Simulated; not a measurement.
**Optical-spectrum calculation, with input and output: Al3Ru2**

The run: optical-spectrum calculation of Al3Ru2 (I4/mmm, 5 atoms in the cell). Method and program: DFT LDA, scalar-relativistic, plane waves, PAW, no spin polarisation.

The structure derives from a Materials Project entry. It belongs to a series of runs on one base structure; here: independent-particle dielectric function.

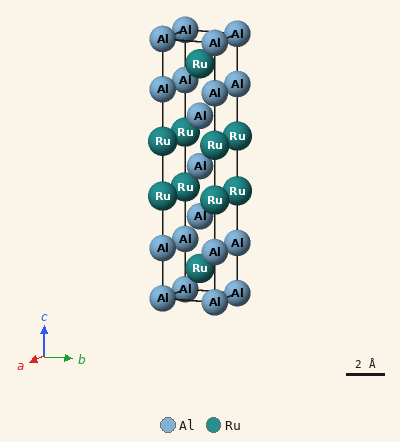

Fig. 1: The structure as given in the input (spheres-only view of the cell 2 times as large as that of the calculation, set on its symmetry axes, seen slightly off an axis). An atom can appear more than once, as a periodic image.

Input
```yaml
crystal:
  lattice:
    - [-1.5247516902, 1.5247516902, 7.0785687798]
    - [1.5247516902, -1.5247516902, 7.0785687798]
    - [1.5247516902, 1.5247516902, -7.0785687798]
  atoms:
    - { symbol: Al, position: [0.0, 0.0, 0.0] }
    - { symbol: Al, position: [0.806207367, 0.806207367, 0.0] }
    - { symbol: Al, position: [0.193792633, 0.193792633, 0.0] }
    - { symbol: Ru, position: [0.6055451019, 0.6055451019, 0.0] }
    - { symbol: Ru, position: [0.3944548981, 0.3944548981, 0.0] }
basis:
  ecutwfc: 420
kpoints:
  mp_grid: { grid: [16, 16, 16] }
hamiltonian:
  xc: lda
scf:
  occupations: { method: fermi_dirac, width: 0.15 }
  n_extra_bands: 20
output:
  eigenvalues: true
  optics: { e_range: [0, 14], sigma: 0.1, nscf_kmesh: { grid: [26, 26, 26] } }
checkpoint:
  read: start.run
  write: ck
  compress: false
  write_wavefunctions: false
  write_every: 100000
```

Launched with:
```bash
dft run input.yaml --threads 2 --pin off --max-ram 6144MiB --backend cpu --events-out ev --progress --plain --runs-dir out
```

Log
```
basis.fft_grid_basis auto: the FFT boxes are laid along the combinations [[1, 0, 1], [0, 1, 1], [0, 0, 1]] of the cell's own vectors, 3.050, 3.050 and 7.400 Å long. The dense box has 24×24×50 points. Along the cell's own vectors, as sized, it would have 50×50×50, 4.34 times as many. Of the 16 symmetry operations that the crystal satisfies within crystal.symmetry.tolerance (time reversal apart; of a slab, those that keep its plane) the dense box along the cell's own vectors carries 16, and the one as laid loses 12 of those. basis.fft_grid_basis: typed keeps the cell's own vectors: state it where this run's energies or levels are differenced outside the engine with another run's, or held beside a run that keeps those vectors.
scf.n_extra_bands = 20 over 21 filled bands (N_el = 41.0): the run solves 41 bands
Engine: dft, x86_64-unknown-linux-gnu
Pseudopotentials: kind: paw
Pseudopotential: Al, paw, valence charge 3, recommended cutoff 420 eV (normal), Al.paw
Pseudopotential: Ru, paw, valence charge 16, recommended cutoff 420 eV (normal), Ru.paw
Functional definition: SPW92
  exchange = slater_x
  correlation = pw_c
Crystal: 5 atoms, lattice volume = 65.827 Å³
Basis set: ecut = 420 eV, 1267 PW (Γ), FFT grids on a1+a3, a2+a3, a3
Bands: 41, of which v1, the nominal top of the filled ones, is band 21 counted from 1 (20 counted from 0)
Symmetry: 16 space group operations
Space group: I4/mmm (ITA 139), of the structure as read, at distance tolerance 4.0e-5 Å
k-points: 349 of 4096
Non-local potential: Al, projectors of the file, l = 0: 2, l = 1: 2, l = 2: 1
Non-local potential: Ru, projectors of the file, l = 0: 3, l = 1: 2, l = 2: 2, l = 3: 1
PAW form: soft (Blöchl's): semilocal exchange-correlation on the pseudo side does not see the compensation charge
PAW frozen core: Al, regenerated for the run's functional, and the local potential with it (the file was generated under x = pbe(κ = 0.804, μ = 0.2195149727645171), c = pbe(β = 0.06672455060314922))
PAW frozen core: Ru, regenerated for the run's functional, and the local potential with it (the file was generated under x = pbe(κ = 0.804, μ = 0.2195149727645171), c = pbe(β = 0.06672455060314922))
PAW one-centre angular grid: Al, 110 points (default); XC on 64 Gauss nodes
PAW one-centre angular grid: Ru, 590 points (default); XC on 64 Gauss nodes
Initial density: read from a saved state, or passed on in memory by an earlier SCF of this step, an earlier step, the calling program or the single point that the run made first
Initial wavefunctions: pseudopotential atomic-orbital guess
Functional: x = slater, c = lda
iter 1 solved again at ethr=1.21e-6 eV; its pass at ethr=3.10e-3 eV (dr2=4.97e-4 eV) is discarded
SCF iter   1: F=—  HF=-13058.731038 eV  |F-HF|=—  |Δ(HF+E_count)|=         —  Δρ=4.91e-7  dr2=1.38e-10  ethr=1.21e-6  ⟨swp⟩=4.4  Hψ=103075  notcnv=0  defer=2
eigensolver tolerance schedule: the retry pair's looser diagonalisation over-reported the residual by 3592924.24 of it (diagonalisation noise at an unbounded share of the residual, at the tolerance the schedule requests for it); recorded, not acted on — ethr = c·dr2/N_el stays at c = 1.0e-1
preconditioner: auto → Kerker (q_TF=auto, 2.521 Å⁻¹)  [metal: Δε(μ)=0.015 eV  Ē_g=13.205 eV  σ=0.150 eV  W_gap=0.02  n_scr=20 (ndim 8)  ℏωp=22.9 eV  f_vac=0.000  D(μ)=1.43/eV (n_scr^D=4)]
SCF iter   2: F=—  HF=-13058.731037 eV  |F-HF|=—  |Δ(HF+E_count)|=   2.38e-7  Δρ=2.23e-7  dr2=2.66e-11  ethr=1.00e-12  ⟨swp⟩=3.5  Hψ=29605  notcnv=0  defer=1
SCF iter   3: F=—  HF=-13058.731037 eV  |F-HF|=—  |Δ(HF+E_count)|=  5.46e-12  Δρ=1.49e-7  dr2=1.20e-11  ethr=1.00e-12  ⟨swp⟩=1.0  Hψ=14059  notcnv=0  defer=1
iter 4 did not close the SCF: its close was put off for the readings that it lacked (scf_convergence_deferred on its scf_iter line)
SCF iter   4: F=-13058.731037 eV  HF=-13058.731037 eV  |F-HF|=7.28e-12  |Δ(HF+E_count)|=  1.82e-12  Δρ=8.21e-8  dr2=3.79e-12  ethr=1.00e-12  ⟨swp⟩=1.0  Hψ=14059  notcnv=0  defer=1
iter 5 did not close the SCF: its close was put off for the readings that it lacked (scf_convergence_deferred on its scf_iter line)
SCF iter   5: F=-13058.731037 eV  HF=-13058.731037 eV  |F-HF|=0.00e0  |Δ(HF+E_count)|=  3.64e-12  Δρ=6.72e-8  dr2=2.61e-12  ethr=1.00e-12  ⟨swp⟩=1.0  Hψ=14075  notcnv=0  defer=1
iter 6 did not close the SCF: its close was put off for the readings that it lacked (scf_convergence_deferred on its scf_iter line)
SCF iter   6: F=-13058.731037 eV  HF=-13058.731037 eV  |F-HF|=7.28e-12  |Δ(HF+E_count)|=  3.64e-12  Δρ=5.74e-8  dr2=1.89e-12  ethr=1.00e-12  ⟨swp⟩=1.0  Hψ=14050  notcnv=0  defer=1
iter 7 did not close the SCF: its close was put off for the readings that it lacked (scf_convergence_deferred on its scf_iter line)
SCF iter   7: F=-13058.731037 eV  HF=-13058.731037 eV  |F-HF|=1.82e-12  |Δ(HF+E_count)|=  3.64e-12  Δρ=2.59e-8  dr2=3.98e-13  ethr=1.00e-12  ⟨swp⟩=1.0  Hψ=14038  notcnv=0  defer=1
SCF iter   8: F=-13058.731037 eV  HF=-13058.731037 eV  |F-HF|=0.00e0  |Δ(HF+E_count)|=    0.00e0  Δρ=1.47e-8  dr2=1.31e-13  ethr=1.00e-12  ⟨swp⟩=3.8  Hψ=45400  notcnv=0
SCF 1 converged in 8 iterations: F = -13058.731037 eV  dr2 = 1.31e-13
  greatest PAW one-centre occupation: 1.000 electrons in one spin orbital (limit 2), on the Ru atom at site 4 (counted from 0), in its partial waves of l = 0
```

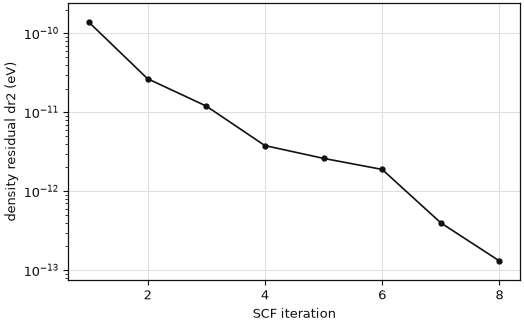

Fig. 2: Convergence of the self-consistent field: density residual dr2 against the SCF iteration. The residual falls at every step.

```
NSCF: frozen V_eff on 1330 k-points
Optics k sum: 0 of 1330 k-points
Optics k sum: 67 of 1330 k-points
Optics k sum: 133 of 1330 k-points
Optics k sum: 200 of 1330 k-points
Optics k sum: 266 of 1330 k-points
Optics k sum: 333 of 1330 k-points
Optics k sum: 399 of 1330 k-points
Optics k sum: 466 of 1330 k-points
Optics k sum: 532 of 1330 k-points
Optics k sum: 599 of 1330 k-points
Optics k sum: 665 of 1330 k-points
Optics k sum: 732 of 1330 k-points
Optics k sum: 798 of 1330 k-points
Optics k sum: 865 of 1330 k-points
Optics k sum: 931 of 1330 k-points
Optics k sum: 998 of 1330 k-points
Optics k sum: 1064 of 1330 k-points
Optics k sum: 1131 of 1330 k-points
Optics k sum: 1197 of 1330 k-points
Optics k sum: 1264 of 1330 k-points
Optics k sum: 1330 of 1330 k-points
Optics k sum: 0 of 1330 k-points
Optics k sum: 67 of 1330 k-points
Optics k sum: 133 of 1330 k-points
Optics k sum: 200 of 1330 k-points
Optics k sum: 266 of 1330 k-points
Optics k sum: 333 of 1330 k-points
Optics k sum: 399 of 1330 k-points
Optics k sum: 466 of 1330 k-points
Optics k sum: 532 of 1330 k-points
Optics k sum: 599 of 1330 k-points
Optics k sum: 665 of 1330 k-points
Optics k sum: 732 of 1330 k-points
Optics k sum: 798 of 1330 k-points
Optics k sum: 865 of 1330 k-points
Optics k sum: 931 of 1330 k-points
Optics k sum: 998 of 1330 k-points
Optics k sum: 1064 of 1330 k-points
Optics k sum: 1131 of 1330 k-points
Optics k sum: 1197 of 1330 k-points
Optics k sum: 1264 of 1330 k-points
Optics k sum: 1330 of 1330 k-points
Optics k sum: 0 of 1330 k-points
Optics k sum: 67 of 1330 k-points
Optics k sum: 133 of 1330 k-points
Optics k sum: 200 of 1330 k-points
Optics k sum: 266 of 1330 k-points
Optics k sum: 333 of 1330 k-points
Optics k sum: 399 of 1330 k-points
Optics k sum: 466 of 1330 k-points
Optics k sum: 532 of 1330 k-points
Optics k sum: 599 of 1330 k-points
Optics k sum: 665 of 1330 k-points
Optics k sum: 732 of 1330 k-points
Optics k sum: 798 of 1330 k-points
Optics k sum: 865 of 1330 k-points
Optics k sum: 931 of 1330 k-points
Optics k sum: 998 of 1330 k-points
Optics k sum: 1064 of 1330 k-points
Optics k sum: 1131 of 1330 k-points
Optics k sum: 1197 of 1330 k-points
Optics k sum: 1264 of 1330 k-points
Optics k sum: 1330 of 1330 k-points
SCF converged after 8 iterations
Free energy (F): -13058.731037 eV
Harris-Foulkes:  -13058.731037 eV  (|F-HF|=0.00e0)
Internal energy: -13058.617035 eV  (E = F + TS)
E sigma→0 (E₀):  -13058.674036 eV
Entropy (-TS):   -0.114002 eV (-22.800 meV/atom)
Fermi energy:    15.021711 eV
--- Per-component energies (eV) ---
  E_band       = -256.985937
  E_kinetic    = 1115.620987
  E_local      = -4054.061174  (includes V_loc(G=0)·N_el)
  E_nonlocal   = 732.299127
  E_hartree    = 1494.117425
  E_xc         = -503.580994
  E_vxc        = -574.067317  (∫ρ·V_xc dr)
  E_paw        = -8015.296002  (= ΣΔE_a)
  E_vpaw       = -465.011941  (= ΣTr[D̂ρ^β])
  E_aug_tail   = -0.000456  (compensation charges beyond the density's cutoff)
  E_ewald      = -3829.026467
  E_core_change = 1.310520  (= ΣΔE_core)
  E_smearing   = -0.114002  (= −TS)
  E_closure    = 0.000000  (closes the sum)
  Σ components = -13058.731037   (vs F -13058.731037, Δ=0.00e0)
--- Band table (eV; the first three rows and the last of 349) ---
  k-point 0: bands = ["-56.7798", "-56.7718", "-26.9125", "-26.8393", "-26.8393", "-26.8303", "-26.8303", "-26.8051", "4.4994", "7.4938", "7.6740", "11.1443", "11.3587", "11.6354", "13.4242", "13.5407", "13.5407", "14.0961", "14.0961", "14.7370", "14.8844", "18.4499", "19.6896", "20.4992", "20.4992", "21.0499", "21.0499", "21.2210", "23.2189", "24.4216", "25.8593", "25.8593", "26.1020", "27.7500", "28.3209", "28.3209", "29.2506", "31.3537", "31.9110", "32.7767", "33.0835"]
  k-point 1: bands = ["-56.7788", "-56.7708", "-26.9109", "-26.8458", "-26.8452", "-26.8365", "-26.8361", "-26.8039", "4.6354", "7.5743", "7.8234", "11.1977", "11.4119", "11.6775", "13.3787", "13.4144", "13.5872", "13.9801", "14.0424", "14.5465", "14.7188", "18.6243", "19.6559", "19.7653", "20.1346", "20.8144", "20.8169", "22.2936", "23.4378", "25.0753", "25.3772", "25.8515", "26.4343", "27.5440", "27.6885", "28.7592", "29.9562", "30.7994", "32.0418", "32.5284", "33.2193"]
  k-point 2: bands = ["-56.7762", "-56.7682", "-26.9064", "-26.8639", "-26.8621", "-26.8541", "-26.8527", "-26.8003", "5.0358", "7.8081", "8.2532", "11.3503", "11.5659", "11.7801", "13.0845", "13.2598", "13.6979", "13.7090", "13.8838", "14.0321", "14.2785", "18.7757", "18.8983", "19.7271", "19.9597", "20.2805", "20.4349", "23.6606", "23.8305", "24.6467", "25.9195", "26.0104", "26.5263", "26.7965", "27.9567", "29.2142", "29.7166", "30.8607", "30.9064", "32.6331", "32.9981"]
  k-point 348: bands = ["-56.7797", "-56.7718", "-26.9106", "-26.8394", "-26.8394", "-26.8302", "-26.8302", "-26.8070", "4.9878", "5.7768", "9.5634", "10.8222", "11.2662", "11.7466", "12.9709", "13.3213", "13.3213", "14.4402", "14.4402", "14.7536", "14.8669", "17.4335", "19.3744", "19.3744", "20.7359", "22.1053", "23.2463", "23.2463", "23.8835", "23.8835", "24.1466", "24.3354", "25.1925", "26.9213", "28.7098", "29.4072", "30.1546", "30.1546", "31.7054", "32.1867", "32.1867"]
```

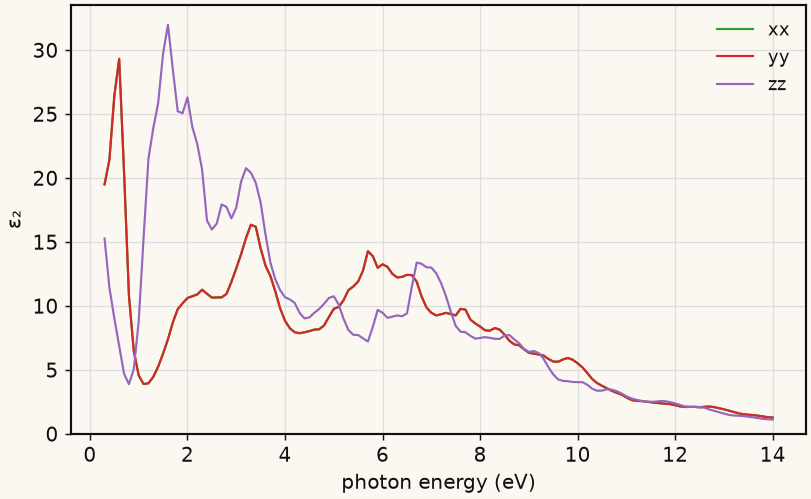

Fig. 3: Imaginary part of the dielectric function from interband transitions of independent particles. Its largest value, about 22 on average over the axes, is at 0.6 eV.

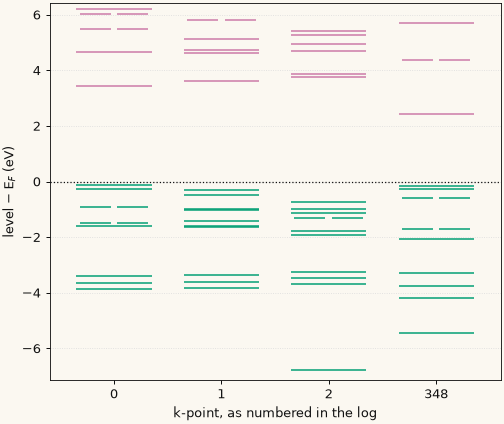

Fig. 4: Kohn–Sham levels near the Fermi level (dotted) at the few k-points that the log prints; levels within 0.02 eV of each other stand side by side. The system is metallic on the full mesh.

Key numbers

```tsv
quantity	value
outcome	converged
space group (tolerance 0.01 Å)	I4/mmm (139)
electrons treated	41
free energy	−13058.7310 eV
Fermi energy	15.022 eV
gap on the k-point mesh	none (metallic)
hardware	2 threads of Oxide Virtual Turin-like (Zen 5), 32 GiB of memory available, shared host
wall time	19 min (CPU time 25 min)
peak memory	4.7 GiB
```

Results for this metal are sensitive to the k-point mesh. Warnings of the run: the optical spectrum is taken on partly filled bands.
